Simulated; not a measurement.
Cell and atoms:

```
CELL_PARAMETERS angstrom
3.78892 0.00000 0.00000
0.00000 3.78892 0.00000
0.00000 0.00000 3.78892
ATOMIC_POSITIONS crystal
In 0.00000 0.00000 0.00000
Sb 0.50000 0.50000 0.50000
```

Q: Describe what this structure looks like.

A: Formula: InSb. It takes space group Pm-3m (No. 221) on a primitive cubic lattice. The structure is of the kind named caesium chloride (CsCl, B2) type. One cell contains 1 In, 1 Sb, 2 atoms in all. Each In atom has eight Sb in a cubic arrangement at 3.28 Å around it. Sb sits among eight In in a cubic arrangement at 3.28 Å. The bonds build a three-dimensional framework.

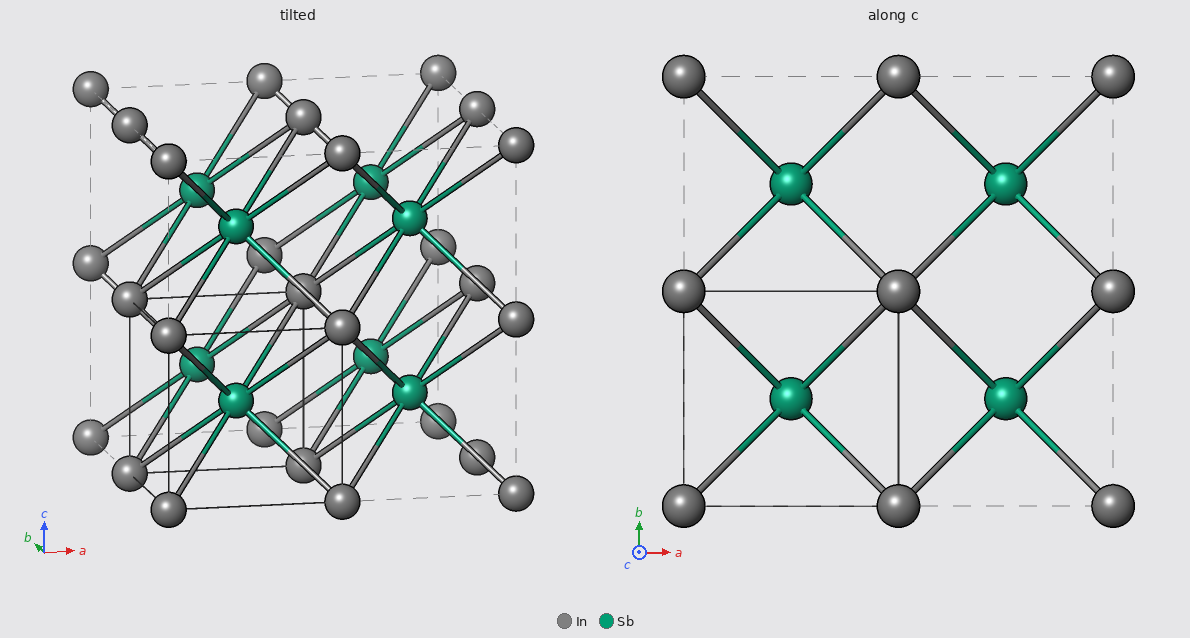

The structure above is drawn in ball-and-stick style and viewed slightly off an axis and along the c axis. The structure is repeated 2×2×2 times; solid lines mark one conventional unit cell.

The model was built from a structure listed in the Materials Project. The cell was then strained or its atoms displaced on purpose. It was the input of a calculation with the program.

Cost: the PBE single point behind this (2 atoms in its input) took 13 s of wall time on one thread (processor not recorded). Launch command: `dft run input.yaml --threads 1 --pin off --max-ram 1331MiB --backend cpu --events-out ev --progress --plain --runs-dir out`. The program was a development build.
